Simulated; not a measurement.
Structure data:

```cif
data_structure
_symmetry_space_group_name_H-M 'P 1'
_symmetry_Int_Tables_number 1
_cell_length_a 2.9385
_cell_length_b 2.9385
_cell_length_c 4.6506
_cell_angle_alpha 90.000
_cell_angle_beta 90.000
_cell_angle_gamma 120.000
_cell_volume 34.78
loop_
_atom_site_label
_atom_site_type_symbol
_atom_site_fract_x
_atom_site_fract_y
_atom_site_fract_z
_atom_site_occupancy
Ti1 Ti 0.33333 0.66667 0.75000 1
Ti2 Ti 0.66667 0.33333 0.25000 1
```

Question: What crystal do these data define?

Answer: The element is titanium. Space group P6_3/mmc (No. 194), lattice primitive hexagonal. The structure is of the kind named hexagonal close-packed (Mg type). The cell holds two atoms. Around each Ti lie twelve Ti in an anticuboctahedral arrangement at 2.88 to 2.94 Å. The bonds build a three-dimensional framework.

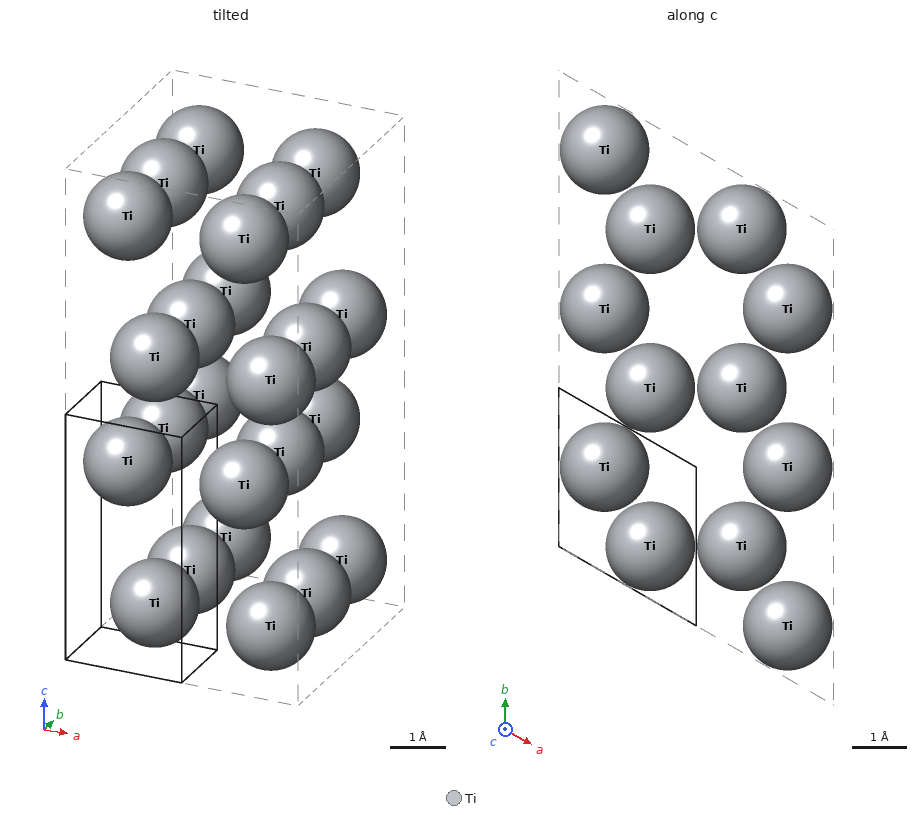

This spheres-only model is shown slightly off an axis and along the c axis. A 2×3×2 array of cells is drawn; the conventional unit cell has the solid edges. Colours: titanium light grey.

It goes back to a structure as deposited in the Crystallography Open Database. Earlier steps of the study may have refined or changed the cell and positions. It went into a calculation with the program.

Run time: the PBE single point behind this (4 atoms in its input) took 65 s on one thread of Intel Xeon at 2.5 GHz (Skylake/Cascade Lake), with a peak memory of 0.65 GiB. Launch command: `dft run input.yaml --threads 1 --pin off --max-ram 2560MiB --backend cpu --events-out ev --progress --plain --runs-dir out`. The host was shared with other jobs. The program was a development build.
